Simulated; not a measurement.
```
CELL_PARAMETERS angstrom
3.32096 0.00000 0.00000
-1.66048 2.87604 0.00000
0.00000 0.00000 22.48726
ATOMIC_POSITIONS crystal
Mo 0.66667 0.33333 0.00011
Mo 0.33333 0.66667 0.33345
Mo 0.00000 0.00000 0.66678
Se 0.33333 0.66667 0.07431
Se 0.00000 0.00000 0.40765
Se 0.66667 0.33333 0.74098
Se 0.00000 0.00000 0.25924
Se 0.66667 0.33333 0.59257
Se 0.33333 0.66667 0.92591
```

Space group R3m; a cell that goes back to a database of computed crystals (as listed there, or changed since), not necessarily the ambient phase; computed without spin polarisation.

Theory: DFT PBE, scalar-relativistic, plane waves, PAW.

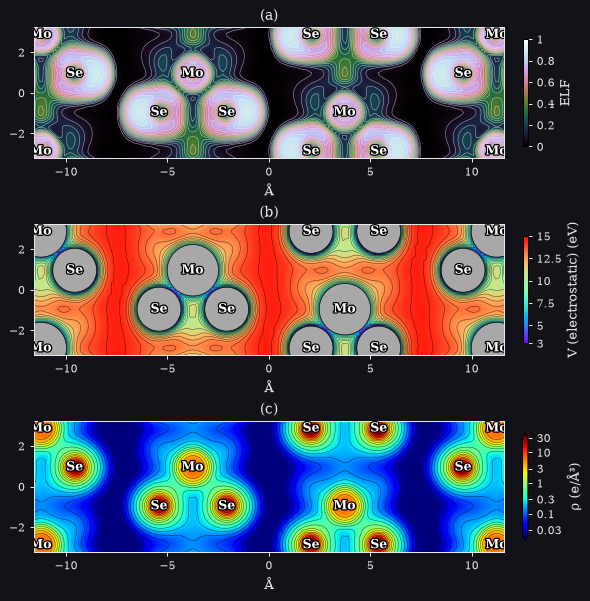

MoSe2. (a) electron localisation function; (b) electrostatic potential energy of an electron; (c) valence charge density (pseudo) on the (110) plane of the conventional cell. Grey discs cover the atomic cores in the potential map.

The density is the valence pseudo-density of a PAW calculation; it isn't the true density close to the nuclei.

**Read the bonding off the picture.**

Atoms in the plane: Mo and Se.
Mo–Se (2.54 Å): the density is about 0.52 e/Å³ at the midpoint; the ELF is about 0.50 at the midpoint.
Between the atoms the lowest density in this plane is 0.004 e/Å³.
The features right at Mo lie inside the PAW spheres, where the map follows smoothed inner orbitals and isn't to be read closely.
Outside the cores the potential energy rises away from the atoms and is highest about 2.3 Å from the nearest atoms; its zero is arbitrary.

**Metal or insulator at this level of theory?**

It is gapped, with a Kohn–Sham gap of 1.4 eV at the computed k-points, an upper bound to the gap of this method.

Time and hardware: a run of the PBE cell relaxation behind this (3 atoms in its input) took 2.4 min of wall time on 2 threads of AMD EPYC 7R43 (Zen 3), with a peak memory of 0.67 GiB. Command: `dft run input.yaml --threads 2 --pin off --max-ram 5120MiB --backend cpu --events-out ev --progress --plain --runs-dir out`. The host was shared, and the program was a development build.
